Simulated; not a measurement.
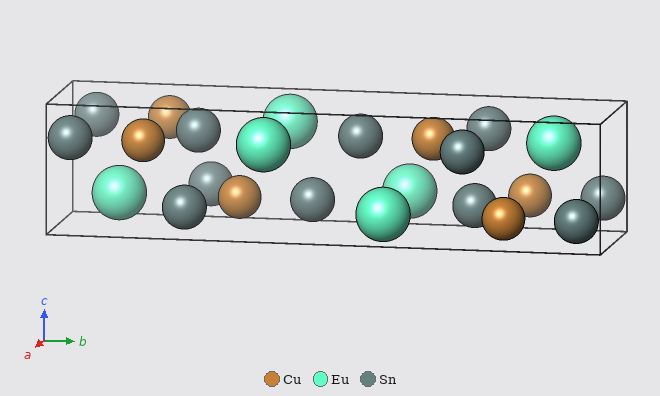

An orthographic spheres-only view of the structure, slightly off an axis. The conventional unit cell is drawn as a box.

Cell dimensions are a = 4.532 Å, b = 19.284 Å, c = 4.525 Å, α = 90.00°, β = 90.00°, γ = 90.00°.

The composition is EuCuSn2.

Question: Which Bravais lattice does it have?

Answer: Base-centred orthorhombic.

Question: What space-group symmetry does the structure have?

Answer: Cmcm (No. 63), with Cu on 4c, Eu on 4c, Sn on 4c and Sn on 4c.

The cell started as a structure listed in the Materials Project. Earlier steps of the study, as a rule a relaxation of our own, may have changed the cell and positions, so they can lie some per cent off the listed ones. The program was used for an electronic-structure calculation on it.

Cost: the PBEsol single point behind this (8 atoms in its input) took 13 s (wall time) on 8 threads of Arm Neoverse V2, with a peak memory of 1.3 GiB. The host was shared, so the time is rough. The program was a development build.
